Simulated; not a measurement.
A Fermi-surface calculation for Ta2H (space group C222, No. 21).

The calculation's input:

```yaml
crystal:
  lattice:
    - [1.72049511, -2.37146903, 0.0]
    - [1.72049511, 2.37146903, 0.0]
    - [0.0, 0.0, 4.75856939]
  atoms:
    - { symbol: Ta, position: [0.0, 0.5, 0.26456977] }
    - { symbol: Ta, position: [0.5, 0.0, 0.73543023] }
    - { symbol: H, position: [0.0, 0.0, 0.0] }
basis:
  ecutwfc: 420
kpoints:
  mp_grid: { grid: [14, 14, 8] }
hamiltonian:
  xc: pbe
scf:
  occupations: { method: gaussian, width: 0.05 }
output:
  forces: true
  eigenvalues: true
  eigenstates:
    nscf_kmesh: { grid: [22, 22, 14] }
    top_band: c6
    de_dk: true
    localisation: true
  stress: true
checkpoint:
  write: ck
  compress: false
  write_wavefunctions: false
  write_every: 100000
```

Launched as:

```sh
dft run input.yaml --threads 1 --pin off --max-ram 3072MiB --backend cpu --events-out ev --progress --plain --runs-dir out
```

Output:

```
Warning: RAYON_NUM_THREADS=1 ignored (pool sized by the plan → 1); use --threads N
Engine: dft, aarch64-unknown-linux-gnu
Pseudopotentials: kind: paw
Pseudopotential: Ta, paw, valence charge 13, recommended cutoff 420 eV (normal), Ta.paw
Pseudopotential: H, paw, valence charge 1, recommended cutoff 420 eV (normal), H.paw
Functional definition: PBE
  parameter kappa = 0.804
  parameter beta = 0.06672455060314922
  exchange = pbe_x(kappa = kappa, mu = beta*pi^2/3)
  correlation = pbe_c(beta = beta)
Crystal: 3 atoms, lattice volume = 38.831 Å³
Basis set: ecut = 420 eV, 761 PW (Γ), exchange–correlation on 40×40×64 points (8 copies of the dense FFT grid, shifted against one another)
Bands: 18, of which v1, the nominal top of the filled ones, is band 14 counted from 1 (13 counted from 0)
Symmetry: 4 space group operations
Space group: C222 (ITA 21), of the structure as read, at distance tolerance 3.4e-5 Å
k-points: 285 of 1568 (time reversal used)
Non-local potential: Ta, projectors of the file, l = 0: 3, l = 1: 2, l = 2: 2, l = 3: 1
Non-local potential: H, projectors of the file, l = 0: 2, l = 1: 1
PAW form: soft (Blöchl's): semilocal exchange-correlation on the pseudo side does not see the compensation charge
PAW one-centre angular grid: Ta, 590 points (default); XC on 64 Gauss nodes
PAW one-centre angular grid: H, 110 points (default); XC on 64 Gauss nodes
Initial density: superposition of atomic densities (neutral atoms: chi_scale 0, normalization atom), corrected by the library's trained network
Initial wavefunctions: pseudopotential atomic-orbital guess
Functional: x = pbe(κ = 0.804, μ = 0.2195149727645171), c = pbe(β = 0.06672455060314922)
SCF iter   1: F=—  HF=-19880.836438 eV  |F-HF|=—  |Δ(HF+E_count)|=         —  Δρ=3.63e-3  dr2=4.99e-3  ethr=1.77e-3  ⟨swp⟩=5.9  Hψ=22946  notcnv=0
SCF iter   2: F=—  HF=-19880.836373 eV  |F-HF|=—  |Δ(HF+E_count)|=   6.42e-5  Δρ=2.20e-3  dr2=1.87e-3  ethr=1.85e-5  ⟨swp⟩=1.5  Hψ=8183  notcnv=0
SCF iter   3: F=—  HF=-19880.836201 eV  |F-HF|=—  |Δ(HF+E_count)|=   1.72e-4  Δρ=3.56e-4  dr2=3.29e-5  ethr=6.91e-6  ⟨swp⟩=2.1  Hψ=6508  notcnv=0
SCF iter   4: F=—  HF=-19880.836201 eV  |F-HF|=—  |Δ(HF+E_count)|=   2.84e-7  Δρ=1.02e-4  dr2=1.16e-6  ethr=1.22e-7  ⟨swp⟩=2.0  Hψ=8373  notcnv=0
SCF iter   5: F=—  HF=-19880.836202 eV  |F-HF|=—  |Δ(HF+E_count)|=   5.87e-7  Δρ=1.26e-5  dr2=7.30e-8  ethr=4.28e-9  ⟨swp⟩=3.0  Hψ=9438  notcnv=0
SCF iter   6: F=—  HF=-19880.836202 eV  |F-HF|=—  |Δ(HF+E_count)|=   1.71e-8  Δρ=6.58e-6  dr2=6.83e-8  ethr=2.70e-10  ⟨swp⟩=2.1  Hψ=8345  notcnv=0
SCF iter   7: F=—  HF=-19880.836202 eV  |F-HF|=—  |Δ(HF+E_count)|=   1.58e-8  Δρ=2.32e-6  dr2=5.28e-9  ethr=2.53e-10  ⟨swp⟩=2.0  Hψ=6483  notcnv=0
SCF iter   8: F=—  HF=-19880.836202 eV  |F-HF|=—  |Δ(HF+E_count)|=   1.38e-9  Δρ=6.95e-7  dr2=4.54e-10  ethr=1.95e-11  ⟨swp⟩=2.0  Hψ=6357  notcnv=0
SCF iter   9: F=-19880.836202 eV  HF=-19880.836202 eV  |F-HF|=2.18e-11  |Δ(HF+E_count)|=  9.09e-11  Δρ=1.21e-7  dr2=9.02e-12  ethr=1.00e-12  ⟨swp⟩=5.7  Hψ=25854  notcnv=0
SCF 1 converged in 9 iterations: F = -19880.836202 eV  dr2 = 9.02e-12
  greatest PAW one-centre occupation: 0.999 electrons in one spin orbital (limit 2), on the Ta atom at site 1 (counted from 0), in its partial waves of l = 0
NSCF: frozen V_eff on 1064 k-points
SCF converged after 9 iterations
Free energy (F): -19880.836202 eV
Harris-Foulkes:  -19880.836202 eV  (|F-HF|=2.18e-11)
Internal energy: -19880.834315 eV  (E = F + TS)
E sigma→0 (E₀):  -19880.835258 eV
Entropy (-TS):   -0.001886 eV (-0.629 meV/atom)
Fermi energy:    17.680665 eV
--- Per-component energies (eV) ---
  E_band       = -229.642440
  E_kinetic    = 746.780766
  E_local      = -1153.524939  (includes V_loc(G=0)·N_el)
  E_nonlocal   = 30.216937
  E_hartree    = 397.300106
  E_xc         = -446.768718
  E_vxc        = -420.876369  (∫ρ·V_xc dr)
  E_paw        = -16793.847710  (= ΣΔE_a)
  E_vpaw       = -226.837972  (= ΣTr[D̂ρ^β])
  E_aug_tail   = -0.001045  (compensation charges beyond the density's cutoff)
  E_ewald      = -2660.989711
  E_smearing   = -0.001886  (= −TS)
  E_closure    = -0.000000  (closes the sum)
  Σ components = -19880.836202   (vs F -19880.836202, Δ=0.00e0)
--- Forces (eV/Å), atoms counted from 1 ---
  atom   1  Ta     0.00000000     0.00000000    -0.01826602
  atom   2  Ta     0.00000000     0.00000000     0.01826602
  atom   3  H      0.00000000     0.00000000    -0.00000000
  max |Σ_I F_I| component: 4.60e-17 eV/Å
--- Stress (GPa, compression-positive) ---
        1.370657       0.000000      -0.000000
        0.000000       2.624205       0.000000
       -0.000000       0.000000       3.057861
  P = ⅓ Tr σ = 2.3509 GPa (23.509 kbar)
--- Band table (eV; the first three rows and the last of 285) ---
  k-point 0: bands = ["-49.6805", "-49.5864", "-16.7346", "-16.0578", "-15.7663", "-15.7494", "-15.7329", "-15.6979", "7.9977", "13.2795", "14.5849", "17.0779", "17.9221", "17.9730", "18.5510", "20.7026", "21.2881", "21.4211"]
  k-point 1: bands = ["-49.6776", "-49.5894", "-16.7013", "-16.0473", "-15.7879", "-15.7683", "-15.7336", "-15.7064", "8.1315", "13.1504", "14.6849", "16.8716", "17.8909", "18.0776", "18.5450", "20.7131", "21.2056", "21.3735"]
  k-point 2: bands = ["-49.6695", "-49.5976", "-16.6066", "-16.0183", "-15.8952", "-15.7794", "-15.7358", "-15.7239", "8.5001", "12.7519", "14.9599", "16.5720", "17.5967", "18.4575", "18.5359", "20.7517", "20.8776", "21.3584"]
  k-point 284: bands = ["-49.5734", "-49.5434", "-16.5885", "-16.5200", "-16.3086", "-16.1899", "-16.1610", "-16.0063", "11.1930", "14.7096", "14.7479", "15.6729", "17.9452", "17.9799", "18.4925", "19.2744", "23.7661", "24.0655"]
--- Fermi surface from the table of eigenstates, both spin states counted (twice the sheets' area in a run without spin) ---
  How far the three rows differ hints at the mesh's error and does not bound it.
  reading                E - E_F (eV)   area (Å⁻²)  resistivity times mean free path along x, y, z (Ω·m²), under one mean free path over the surface
  by tetrahedra                0.0056       33.117  7.9279e-16  1.0049e-15  1.0067e-15
  by the states' slopes        0.0155       33.444  8.0812e-16  9.3204e-16  1.0293e-15
  on every second point       -0.0106       32.057  7.7630e-16  1.0694e-15  1.0839e-15
```

These are results of DFT PBE, scalar-relativistic, plane waves, PAW; levels and slopes on a dense k mesh at the converged density, not measurements. No spin polarisation. Mesh 22×22×14, interpolated with the band slopes. The geometry was not relaxed. The cell comes from a database of computed structures, not from a measurement.

Two bands cross the Fermi level; this is a three-dimensional metal. The density of states at the Fermi level is 1.5 states/eV per primitive cell. The intraband plasma frequencies along the cartesian axes x, y and z of the cell as given are 5.9, 5.5 and 5.3 eV.

Band 13: one hole pocket centred at Γ (3.2 % of the zone) and one hole pocket centred at T (0.72 % of the zone); mean Fermi speed 3.5 × 10⁵ m/s; weight Ta (84 %) and H (16 %).
Band 14: two hole pockets centred at R (each 2.0 % of the zone), an open sheet between a empty part that runs through the repeated zones in all directions and a filled one that does so in two and specks under 0.04 % of the zone, which the mesh doesn't resolve and which may come from the interpolation; mean Fermi speed 5.9 × 10⁵ m/s; weight Ta (84 %) and H (16 %).
A pocket cut by a face of the zone is counted once with the part on the opposite face.
Weights are shares of the states' density in the atoms' Voronoi cells.
The shape of the surface of band 14 changes its kind within 0.04 eV of this level, so small parts may appear, vanish, join or separate.

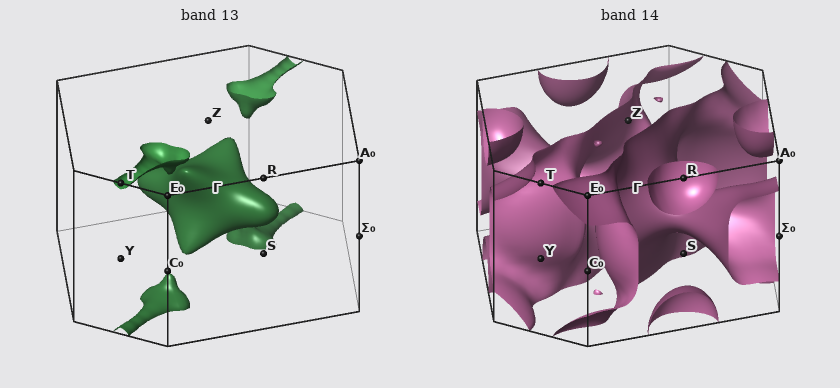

Each panel holds one band. The brighter face of a sheet looks towards empty states.

Spin-orbit coupling is left out; with Ta it can split, shift or remove sheets. The mesh is coarse (steps of 0.10 Å⁻¹). Necks and pockets thinner than about two mesh steps aren't resolved, so separate pockets may in truth be joined.

Run time: the run behind this (3 atoms in its input) needed 91 s (wall time) on one thread of Arm Neoverse V1, with a peak memory of 0.61 GiB. The host was shared, and the program was a development build.
